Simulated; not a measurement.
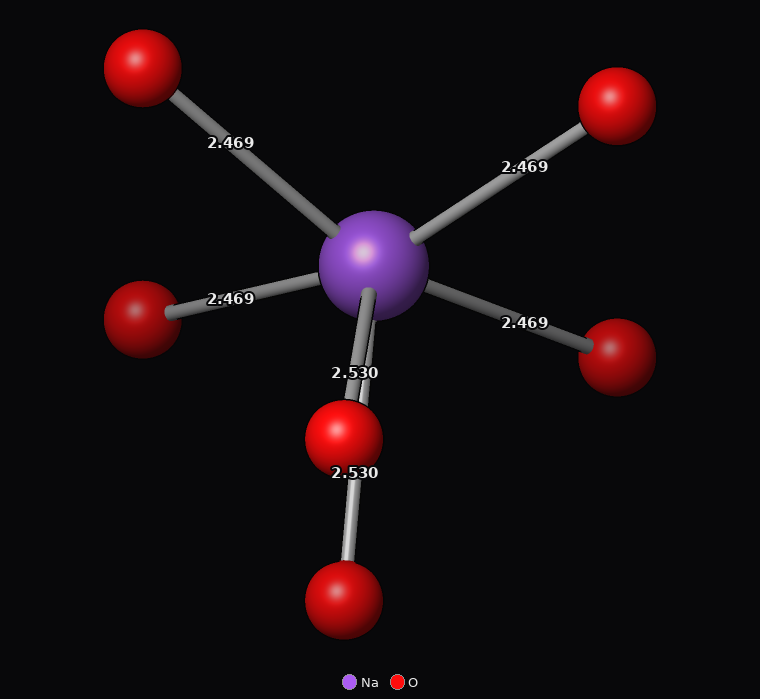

The surroundings of site Na1 (at 0.000, 0.000, 0.575) in NaNO2 (Imm2, No. 44), with bond lengths in Å.

Source of the atomic positions: the end point of a relaxation with DFT PBE+D3(BJ), scalar-relativistic, plane waves, PAW.

```yaml
crystal:
  lattice:
    - [3.53997, 0.00000, 0.00000]
    - [0.00000, 5.43390, 0.00000]
    - [0.00000, 0.00000, 5.54668]
  atoms:
    - { symbol: Na, position: [0.00000, 0.00000, 0.57507] }
    - { symbol: N, position: [0.00000, 0.00000, 0.11286] }
    - { symbol: O, position: [0.50000, 0.69564, 0.48903] }
    - { symbol: O, position: [0.50000, 0.30436, 0.48903] }
    - { symbol: Na, position: [0.50000, 0.50000, 0.07507] }
    - { symbol: N, position: [0.50000, 0.50000, 0.61286] }
    - { symbol: O, position: [0.00000, 0.19564, 0.98903] }
    - { symbol: O, position: [0.00000, 0.80436, 0.98903] }
```

Bond valence s = exp((R0 − d)/b), R0 fitted to published crystal structures with b = 0.37 Å; R0 in Å: Na+–O 1.774.

Question: Calculate the bond-valence sum of Na1 from the bonds drawn.

Answer: 4 × 0.153 + 2 × 0.130 = 0.87 v.u., against a formal valence of 1: underbonded (bonds long for this ion) by 0.13.

Further R0 (Å): N3+–O 1.376.

Question: And over the whole structure?

Answer:
```csv
site,"x, y, z",formal valence,bond-valence sum,difference
Na1,"0.000, 0.000, 0.575",+1,0.90,-0.10
N1,"0.000, 0.000, 0.113",+3,2.73,-0.27
O1,"0.500, 0.696, 0.489",−2,1.82,-0.18
```

These sums include all anions within 5 Å. The global instability index (root mean square of the differences over all atoms) is 0.19 v.u.: moderate strain, common in real structures. Cells relaxed with PBE tend to have slightly long bonds, which would lower such sums; a cell held at other lengths needn't follow.

The PBE+D3(BJ) cell relaxation behind this (4 atoms in its input) took 2.3 min of wall time on one thread of Intel Xeon Platinum 8259CL (Skylake/Cascade Lake). Command: `dft run input.yaml --threads 1 --pin off --max-ram 2560MiB --backend cpu --events-out ev --progress --plain --runs-dir out`. The host was shared, so the time is rough. The program was a development build.
